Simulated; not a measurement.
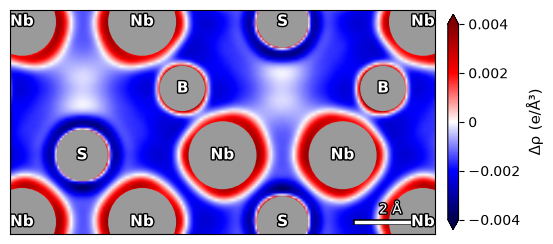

Nb$_{2}$BS: difference of two self-consistent densities at the same geometry, ρ(LDA) − ρ(PBEsol), on the (110) plane of the conventional cell. Grey discs cover the cores, where the PAW densities can't be compared. Cores are masked to 1.0 Å (Nb), 0.7 Å (B) and 0.7 Å (S).

Space group P6_3/mmc. The cell comes from a database of computed structures, not from a measurement.

Both runs: unnamed code, scalar-relativistic, plane waves and PAW, same cutoff, k-points and PAW files (made with PBE).

**What differs between the two levels of theory?**

Against PBEsol, and outside the masked cores, the largest gain, 0.003 e/Å³, lies 1.1 Å from a niobium nucleus, and the largest loss, 0.004 e/Å³, lies 1.0 Å from a sulfur nucleus.
Bader charges are Nb +1.30, B −1.47 and S −1.14 e with PBEsol and Nb +1.27, B −1.43 and S −1.11 e with LDA.
At this volume the pressure is −8 GPa with PBEsol and −11 GPa with LDA.

Of two timed runs behind this (inputs of 8 atoms), the shorter took 30 s of wall time and the longer 32 s, on 2 threads of Arm Neoverse V1. The hosts were shared with other jobs. The program was a development build.
